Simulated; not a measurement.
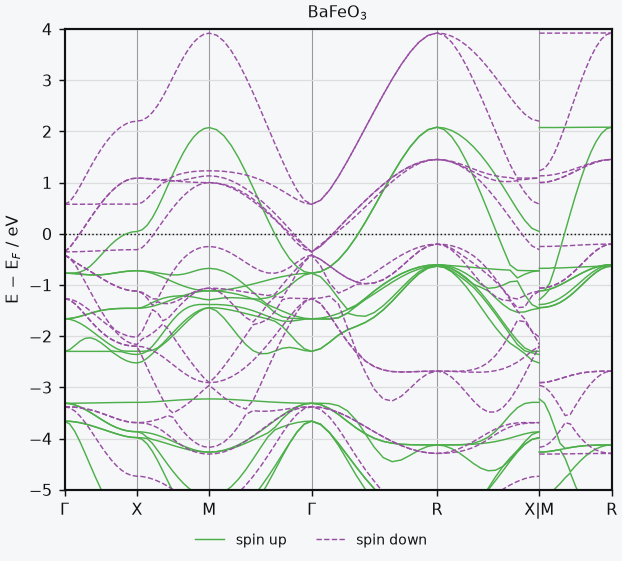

Band structure. Energies are counted from the Fermi level.

> What lattice type does the k path imply?

A simple cubic lattice: the path Γ–X–M–Γ–R–X|M–R runs through the special points of its Brillouin zone.

System: cubic perovskite-type BaFeO₃, space group Pm-3m, 5 atoms in the cell.

```cif
data_structure
_symmetry_space_group_name_H-M 'P 1'
_symmetry_Int_Tables_number 1
_cell_length_a 4.0200
_cell_length_b 4.0200
_cell_length_c 4.0200
_cell_angle_alpha 90.000
_cell_angle_beta 90.000
_cell_angle_gamma 90.000
_cell_volume 64.96
loop_
_atom_site_label
_atom_site_type_symbol
_atom_site_fract_x
_atom_site_fract_y
_atom_site_fract_z
_atom_site_occupancy
Ba1 Ba 0.00000 0.00000 0.00000 1
Fe1 Fe 0.50000 0.50000 0.50000 1
O1 O 0.50000 0.00000 0.50000 1
O2 O 0.00000 0.50000 0.50000 1
O3 O 0.50000 0.50000 0.00000 1
```

Method: LDA, built-in PAW, collinear spin, ferromagnetic start, no spin-orbit coupling, 7×7×7 k mesh, 420 eV cutoff, Fermi-Dirac smearing of 0.05 eV.

> Metal, semiconductor or insulator?

A metal: 2 spin-up and 3 spin-down bands cross the Fermi level along this path.

The run ends ferromagnetic, with 3.83 μB a cell. A cell with one magnetic atom can't hold antiferromagnetic order, which such compounds often take. Semilocal functionals often make such compounds metallic where correlation or magnetic order opens a gap, which also shifts bond lengths. The PAW data sets were made with another functional. The cell is at −17 GPa in this functional.

A run of the LDA band structure behind this (5 atoms in its input) took 19 s of wall time on one thread of Intel Xeon at 2.3 GHz, with a peak memory of 0.48 GiB. The command was `dft run input.yaml --threads 1 --pin off --max-ram 3584MiB --backend cpu --events-out ev --progress --plain --runs-dir out`. The host was shared with other jobs. The program was a development build.
